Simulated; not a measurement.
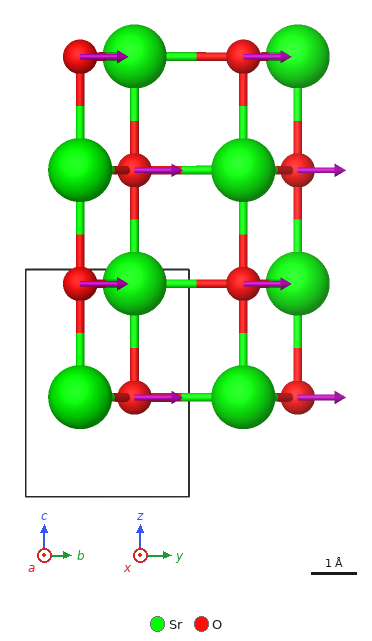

Energy scan for a crystal of SrO (P6_3mc), in which the whole O sublattice is shifted rigidly, along Cartesian [0 1 0], all else fixed. The picture shows the reference cell. The purple arrows give the direction of positive displacement. A ball-and-stick model of the cell of the calculation, repeated 2 × 2 × 2 with one cell outlined, seen along the a axis.

Method: DFT PBE, scalar-relativistic, plane waves, PAW. Settings: plane-wave cutoff 420 eV; k-point mesh 6 × 6 × 6; occupations gaussian; smearing width 0.05 eV; no spin polarisation. Energies (free energies at the smearing named) are counted from the cell as listed in its source, which wasn't relaxed.

```xyz
4
Lattice="4.2755 0.0000 0.0000 -2.1377 3.7027 0.0000 0.0000 0.0000 5.1556" Properties=species:S:1:pos:R:3 pbc="T T T"
Sr    0.0000    2.4684    4.8366
Sr    2.1377    1.2342    2.2588
O     0.0000    2.4684    2.2523
O     2.1377    1.2342    4.8301
```

**Predict the energy profile (the displacement: −0.200, −0.150, −0.100, −0.050, 0.000, 0.050, 0.100, 0.150, 0.175, 0.200 Å).**

| displacement (Å) | energy change (meV/cell) |
| --- | --- |
| −0.200 | 194.9 |
| −0.150 | 107.9 |
| −0.100 | 47.4 |
| −0.050 | 11.8 |
| 0.000 | 0.0 |
| 0.050 | 11.8 |
| 0.100 | 47.4 |
| 0.150 | 107.9 |
| 0.175 | 147.9 |
| 0.200 | 194.9 |

Points that are alike by symmetry were computed once.

Of the computed points the lowest is at the displacement 0.00 Å, 0.0 meV/cell. The end points stand at 194.9 meV/cell (−0.20 Å) and 194.9 meV/cell (0.20 Å). A fit over the points gives a curvature at zero of about 9.5 eV/Å² per cell. The well is symmetric. At the highest point the shortest interatomic distance is 2.27 Å, against 2.47 Å in the reference. The distortion takes the space group from P6_3mc to Cm.

Cost: 6 of the runs behind this (PBE single point; inputs of 4 atoms) took 8.1 to 33 s of wall time each (median 22 s), on one thread of Arm Neoverse N1. Launch command: `dft run input.yaml --threads 1 --pin off --max-ram 1228MiB --backend cpu --events-out ev --progress --plain --runs-dir out`. The hosts were shared, and the program was a development build.
